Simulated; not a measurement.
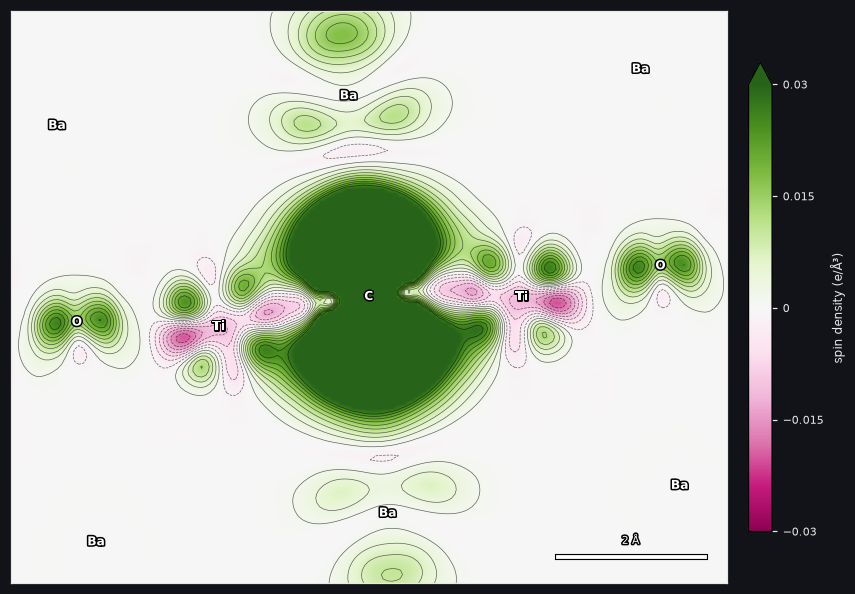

Figure. C on an oxygen site in BaTiO3 (40-site supercell, charge −1 at the neutral defect's positions). Spin density (up less down): a map on a plane through the defect site (centre) and two of its neighbours; periodic copies of the defect may show near the edges.

Host space group R3m; k mesh 3×3×3, Gaussian smearing of 0.05 eV; spin-polarised; the charge is compensated by a uniform background, with no correction for the cell's size. Periodic copies of the defect are only 8.0 Å apart, so its states may overlap. The defect started at one place with small seeded moments; other sites and spin states weren't tried.

Method: DFT PBE, scalar-relativistic, plane waves, PAW.

Core electrons are frozen (PAW), so the fields are smoothed inside the atomic spheres.

> How large is the moment, and where does it sit?

The supercell carries 1.0 μB.
The unpaired spin is localised: over 95 % of it stands above the even share that like atoms far from the site hold, and over 95 % lies on the 15 atoms within 3.0 Å of the site, out of 40. The largest shares are on the C atom at the site (70 %) and one Ba atom 2.8 Å from the site (under 10 %).
Shares are sums over atomic cells sized by the Bader volumes, so neighbours' cells catch the tails of the central atom's orbitals, and their own moments can be near zero or opposite.

Cost: 3 timed runs behind this (inputs of 40 atoms) took 34 s to 27 min of wall time each, on 4 threads of Arm Neoverse N1. Launch command: `dft run input.yaml --threads 4 --pin off --max-ram 10240MiB --backend cpu --events-out ev --progress --plain --runs-dir out`. The hosts were shared with other jobs. The program was a development build.
